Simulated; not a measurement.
The compound is K3Cu3As2 (space group R-3m, No. 166), taken as the input geometry of an electronic-structure calculation (not necessarily at equilibrium).

```cif
data_structure
_symmetry_space_group_name_H-M 'P 1'
_symmetry_Int_Tables_number 1
_cell_length_a 5.7484
_cell_length_b 5.7484
_cell_length_c 20.4504
_cell_angle_alpha 90.000
_cell_angle_beta 90.000
_cell_angle_gamma 120.000
_cell_volume 585.22
loop_
_atom_site_label
_atom_site_type_symbol
_atom_site_fract_x
_atom_site_fract_y
_atom_site_fract_z
_atom_site_occupancy
K1 K 0.00000 0.00000 0.08912 1
K2 K 0.66667 0.33333 0.24421 1
K3 K 0.33333 0.66667 0.16667 1
Cu1 Cu 0.50000 0.00000 0.00000 1
Cu2 Cu 0.00000 0.50000 0.00000 1
Cu3 Cu 0.50000 0.50000 0.00000 1
As1 As 0.66667 0.33333 0.08045 1
As2 As 0.00000 0.00000 0.25288 1
K4 K 0.66667 0.33333 0.42246 1
K5 K 0.33333 0.66667 0.57754 1
K6 K 0.00000 0.00000 0.50000 1
Cu4 Cu 0.16667 0.33333 0.33333 1
Cu5 Cu 0.66667 0.83333 0.33333 1
Cu6 Cu 0.16667 0.83333 0.33333 1
As3 As 0.33333 0.66667 0.41379 1
As4 As 0.66667 0.33333 0.58621 1
K7 K 0.33333 0.66667 0.75579 1
K8 K 0.00000 0.00000 0.91088 1
K9 K 0.66667 0.33333 0.83333 1
Cu7 Cu 0.83333 0.66667 0.66667 1
Cu8 Cu 0.33333 0.16667 0.66667 1
Cu9 Cu 0.83333 0.16667 0.66667 1
As5 As 0.00000 0.00000 0.74712 1
As6 As 0.33333 0.66667 0.91955 1
```

Bonds are taken as As–Cu below 2.6 Å; K is left out of the net, as the electropositive filling of the structure. Simplification: prune 0- and 1-connected atoms, fold 2-connected ones into links.

Derive the underlying net.

The result is a uninodal 3-connected, two-periodic (layers) net: As is a 3-connected node. Cu becomes part of the edges. It is the hcb net, known from graphene. The layers lie parallel to (001).

```tsv
node	links	point symbol	coordination sequence
As	3	6^3	3 6 9 12 15 18 21 24
```

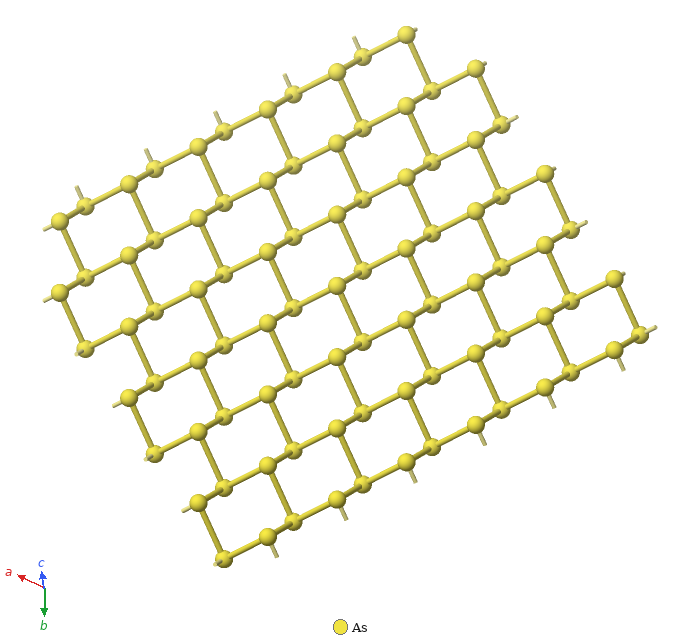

Nodes are coloured by element. One layer is drawn. Edges to nodes outside the piece are drawn as stubs.

The PBE single point behind this (16 atoms in its input) took 6.6 s of wall time on 4 threads (processor not recorded). The command was `dft run input.yaml --threads 4 --pin off --max-ram 5120MiB --backend cpu --events-out ev --progress --plain --runs-dir out`. The program was a development build.
